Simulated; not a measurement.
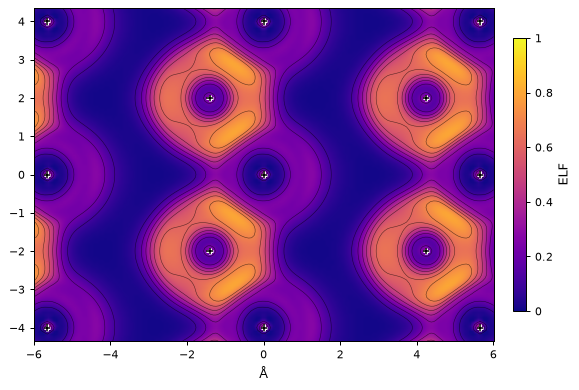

The electron localisation function on a plane through atoms (crosses mark nuclei in the plane).

These are results of DFT r2SCAN, scalar-relativistic, plane waves, PAW, not measurements.

Candidates:
A. GaAs, a = 5.65 Å, b = 5.65 Å, c = 5.65 Å, α = 90.00°, β = 90.00°, γ = 90.00°. Space group F-43m.
B. SiS2, a = 5.55 Å, b = 5.55 Å, c = 8.71 Å, α = 90.00°, β = 90.00°, γ = 90.00°. Space group I-42d.

Which system is this?

Answer. Candidate A: GaAs on the (101) plane of the conventional cell, which holds Ga and As. Ga–As (2.45 Å): the ELF peaks at about 0.80 between the atoms, as expected for a shared electron pair.

Timing: of two timed runs behind this, the shorter took 21 s of wall time and the longer 61 s, on one thread of AMD EPYC (Zen 3) or Intel Xeon Platinum 8488C (Sapphire Rapids). Shared hosts; development build.
